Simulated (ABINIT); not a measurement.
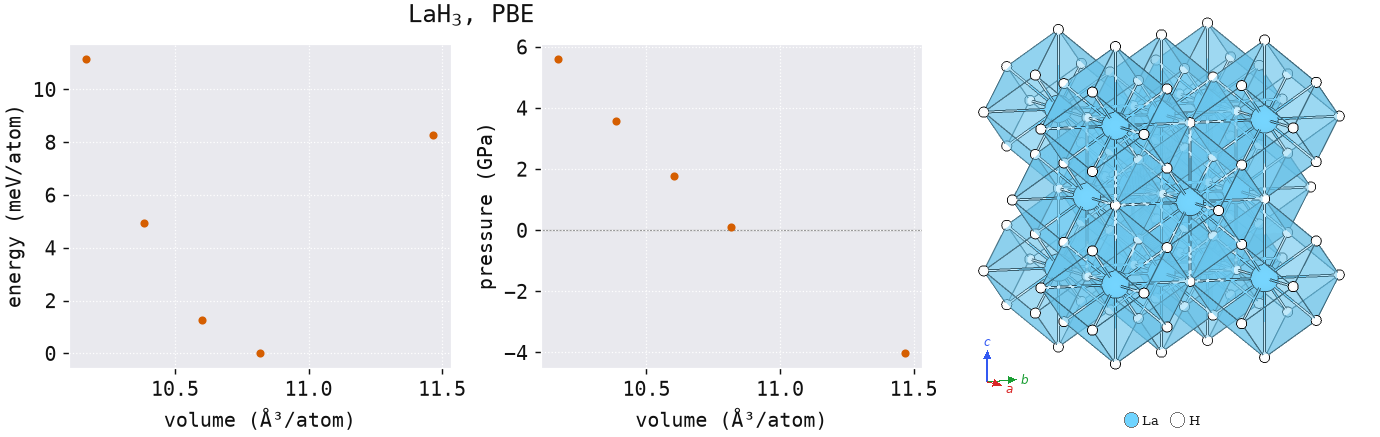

The plot gives the computed energy and pressure against volume for LaH₃, space group Fm-3m (No. 225). The conventional cell is drawn beside the plot.

Cell as given: a = 3.941 Å, b = 3.941 Å, c = 3.941 Å, α = 60.00°, β = 60.00°, γ = 60.00°; 4 atoms.

Method: plane-wave DFT, no spin polarisation; energies at scaled volumes of the given cell, shape and fractions fixed, counted from the fit's minimum, third-order Birch-Murnaghan fit (ABINIT 10.8.3). Level: PBE.

k mesh 8×8×8; occupations Fermi–Dirac; smearing width 0.05 eV; potentials JTH PAW PBE v2.0; wave cutoff 680.3 eV; program settings ecut fine grid 1278.94 eV.

The points at volume 11.03 Å³/atom and 11.25 Å³/atom are left out of the plot. What values does the calculation give there?

```csv
volume (Å³/atom),energy (meV/atom),pressure (GPa)
11.03,0.88,-1.42
11.25,3.70,-2.80
```

Limits of the calculation: pressures at fixed basis lie under the slope of the energies.

Cost: the PBE equation of state behind this (4 atoms in its input) needed 2.4 min of wall time on one thread of Intel Xeon Platinum 8488C (Sapphire Rapids). Launch command: `abinit run.abi > log 2>&1`. The host was shared with other jobs, which can slow a run.
